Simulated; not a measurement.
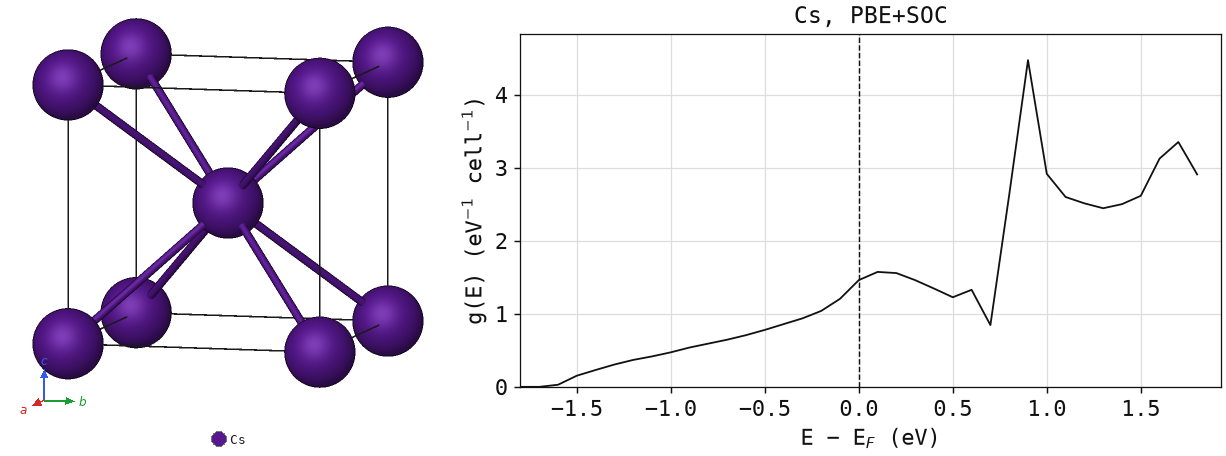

Density of states, beside the structure. Energies are counted from the Fermi level.

The input:

```yaml
crystal:
  lattice:
    - [-3.1284650614, 3.1284650614, 3.1284650614]
    - [3.1284650614, -3.1284650614, 3.1284650614]
    - [3.1284650614, 3.1284650614, -3.1284650614]
  atoms:
    - { symbol: Cs, spin: 0.501, spin_axis: [0.289, 0.289, 0.289], position_ang: [0.0, 0.0, 0.0] }
hamiltonian:
  xc: pbe
  pseudopotentials: { kind: paw_fr }
  dispersion: d4
magnetization:
  noncollinear: true
  spin_orbit: true
kpoints:
  mp_grid: { grid: [6, 6, 6] }
scf:
  occupations: { method: fermi_dirac, width: 0.05 }
  n_extra_bands: 6
output:
  forces: true
  stress: true
  eigenvalues: true
  dos: { projected: false, de: 0.05, nscf_kmesh: { grid: [9, 9, 9] } }
```

System: bcc Cs, space group Im-3m, 1 atom in the primitive cell.

Level of theory: PBE with D4 dispersion, built-in PAW, non-collinear spin, ferromagnetic start that ends with little or no moment, spin-orbit coupling, 6×6×6 k mesh in the self-consistent step, 420 eV cutoff, Fermi-Dirac smearing of 0.05 eV.

Q: Metal or insulator, and how many states lie at the Fermi level?

A: It is a metal. The density of states at the Fermi level is about 1.4 per eV and cell (mean within 0.25 eV).

The density of states comes from the program's own step for it, whose mesh and broadening can differ from those of the self-consistent step.

Cost: the run behind this took 54 s (wall time) on one thread of Arm Neoverse V1, with a peak memory of 0.54 GiB. Command: `dft run input.yaml --threads 1 --pin off --max-ram 2560MiB --backend cpu --events-out ev --progress --plain --runs-dir out`. The host was shared, and the program was a development build.
